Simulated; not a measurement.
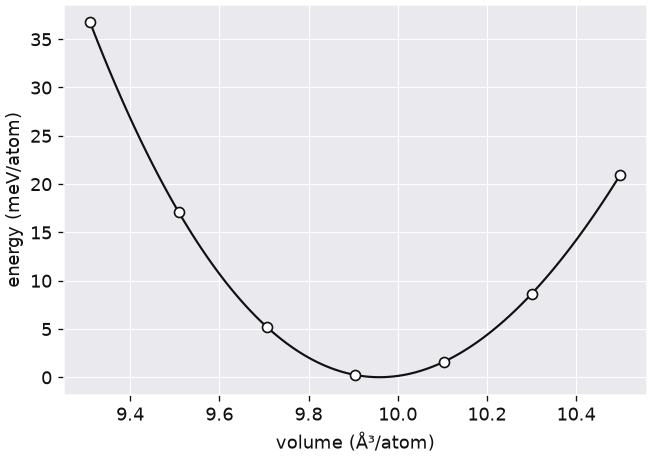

Plotted: energy against volume for HfB₂, space group P6/mmm (No. 191).

Starting cell:
```
CELL_PARAMETERS angstrom
3.14000 0.00000 0.00000
-1.57000 2.71932 0.00000
0.00000 0.00000 3.48000
ATOMIC_POSITIONS crystal
Hf 0.00000 0.00000 0.00000
B 0.66667 0.33333 0.50000
B 0.33333 0.66667 0.50000
```

Method: plane-wave DFT, no spin polarisation; energies at scaled volumes of the given cell, shape and fractions fixed, counted from the fit's minimum, third-order Birch-Murnaghan fit. Level: PBE.

- k mesh: 10×10×8
- occupations: Fermi–Dirac
- smearing width: 0.05 eV
- potentials: built-in PAW
- wave cutoff: 420 eV
- density cutoff: 1680 eV

This calculation gives: equilibrium volume 9.96 Å³/atom and bulk modulus 250 GPa.

Now the level changes from PBE to PBEsol. Predict the effect.

The equilibrium volume falls from 9.96 to 9.74 Å³/atom (−2.2 %) and the bulk modulus rises from 250 to 262 GPa (+4.8 %).

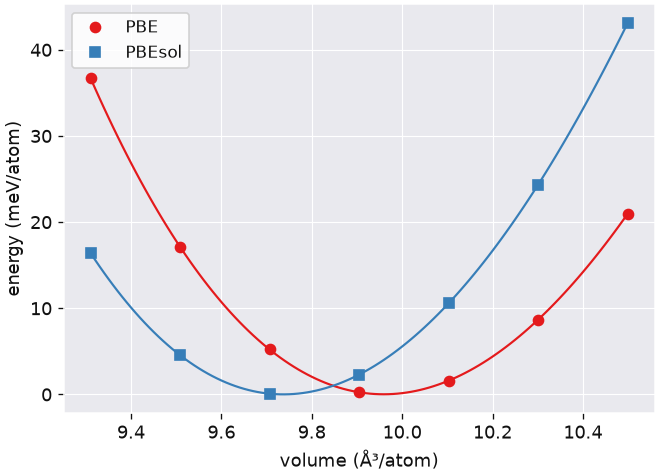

The two results together.

For both, limits of the calculation: the atomic fractions, and in a volume scan the shape, are frozen while scaling, which makes layered, chain and framework solids too stiff.

V0 and the bulk modulus come from third-order Birch–Murnaghan fits.

Timing: 16 timed runs behind this (inputs of 3 atoms) needed 1.9 to 36 s of wall time each (median 4.1 s), on 1 to 2 threads of Arm Neoverse N1 or Intel Xeon at 2.3 GHz. For example: PBE single point (7 runs), 1.9 to 2.6 s each on 2 threads; PBEsol equation of state, 36 s on one thread. This isn't a like-for-like benchmark. The hosts were shared, so the times are rough. The program was a development build.
